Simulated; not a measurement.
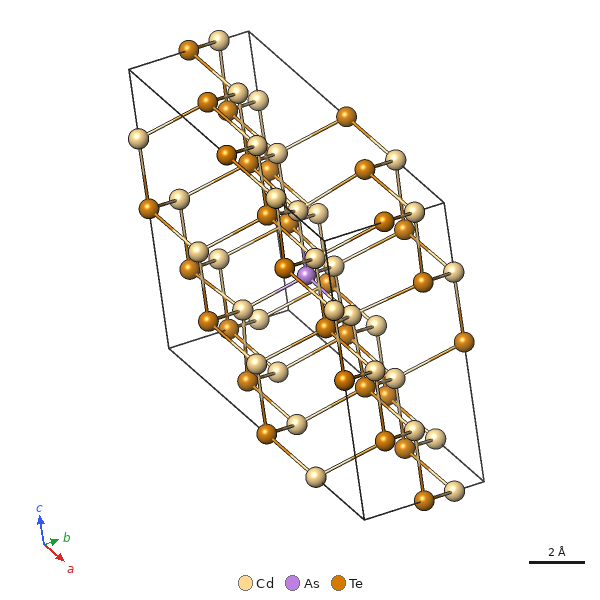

Drawn in the ball-and-stick manner and seen slightly off an axis. The edges of the supercell are marked. The host is CdTe, in a cell of 32 sites, and the cell is neutral.

> Name the defect and give its surroundings.

Arsenic on a tellurium site (a substitutional impurity). It is bonded to four Cd in a tetrahedral arrangement at about 2.7 Å.

The calculation: unnamed code, DFT PBE, scalar-relativistic, plane waves, PAW, with a 420 eV plane-wave basis, Brillouin-zone sampling on a 2×2×2 mesh, Gaussian smearing of 0.01 eV, collinear spins.

> Does the defect leave unpaired spin?

Yes, a net moment of 1.0 μB per cell in this solution.

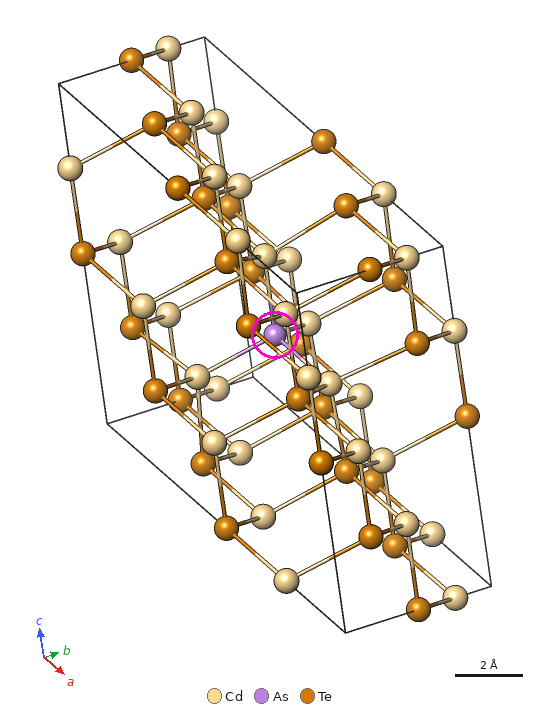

The same cell with a ring at the defect's site.

The atoms were relaxed in the host's cell with the program, DFT PBE, scalar-relativistic, plane waves, PAW.

Time and hardware: the PBE relaxation behind this (32 atoms in its input) took 20 min of wall time on 4 threads of Intel Xeon at 2.7 GHz, with a peak memory of 7.2 GiB. The machine was shared, and the program was a development build.
